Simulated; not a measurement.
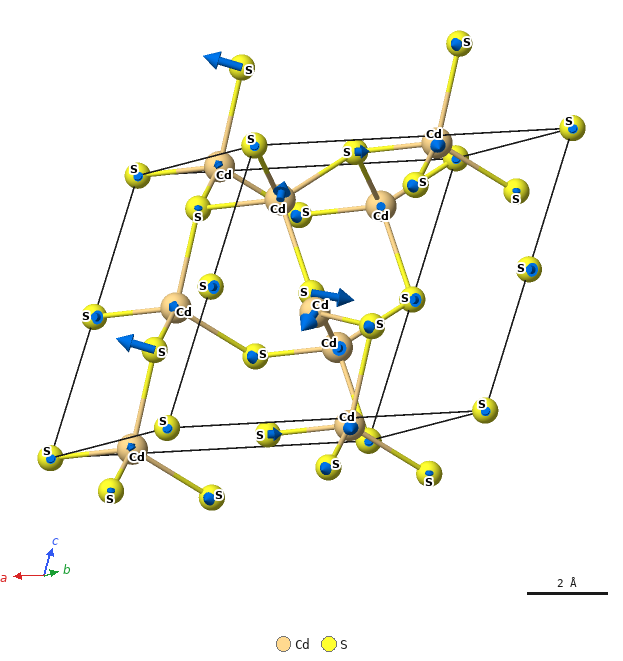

This is a relaxation of a defect cell of composition Cd7S8 (started half-way along a vacancy jump, in the symmetry of that start). The starting structure is drawn; blue arrows show the displacements, at their true length.

A ball-and-stick model of the cell of the calculation (origin shifted), seen from a free direction.

These are results of DFT PBE, scalar-relativistic, plane waves, PAW, not measurements. (plane-wave cutoff 420 eV; k-point mesh 4 × 4 × 4; occupations gaussian; smearing width 0.05 eV; no spin polarisation; atoms relaxed in a fixed cell; force threshold 0.02 eV/Å; at most 60 steps)

> Atoms of which element are displaced furthest, and by how much?

Sulfur: up to 1.11 Å, against 0.76 Å for cadmium.

> What did the optimiser do to the structure, and how much energy did it gain?

After 19 accepted moves (20 points after the start) the energy has fallen by 18.051 eV per cell of the calculation. Largest force component: 46 eV/Å at the start, 0.0056 eV/Å at the end. The line search rejected the trial step at point 14 of the run, counted from 0. The atom that moves furthest is an S atom (1.11 Å roughly along [−3 −1 −1]). Largest moves by element: S 1.11 Å, Cd 0.76 Å. The lattice vectors keep their values. Among the contacts that change: S–S 4.186 → 2.115 Å, Cd–S 1.489 → 2.561 Å, Cd–S 2.565 → 3.591 Å, Cd–S 3.320 → 2.603 Å. New near contacts form: Cd–S (3.32 → 2.60 Å), Cd–S (3.32 → 2.61 Å), S–S (4.19 → 2.12 Å). Near contacts open: Cd–S (2.57 → 3.59 Å). Bond angles that change, for instance: S–Cd–S 150.9° → 109.4°, S–Cd–S 109.8° → 134.1°, S–Cd–S 109.2° → 129.5°.

Limits of the set-up: the periodic images lie only 8.0 Å apart, so the values are limited by the cell's size.

The PBE relaxation behind this (15 atoms in its input) needed 5.7 min (wall time) on 4 threads of AMD EPYC 9R45 (Zen 5), with a peak memory of 2 GiB. The command was `dft run input.yaml --threads 4 --pin off --max-ram 9216MiB --backend cpu --events-out ev --progress --plain --runs-dir out`. The host was shared, so the time is rough. The program was a development build.
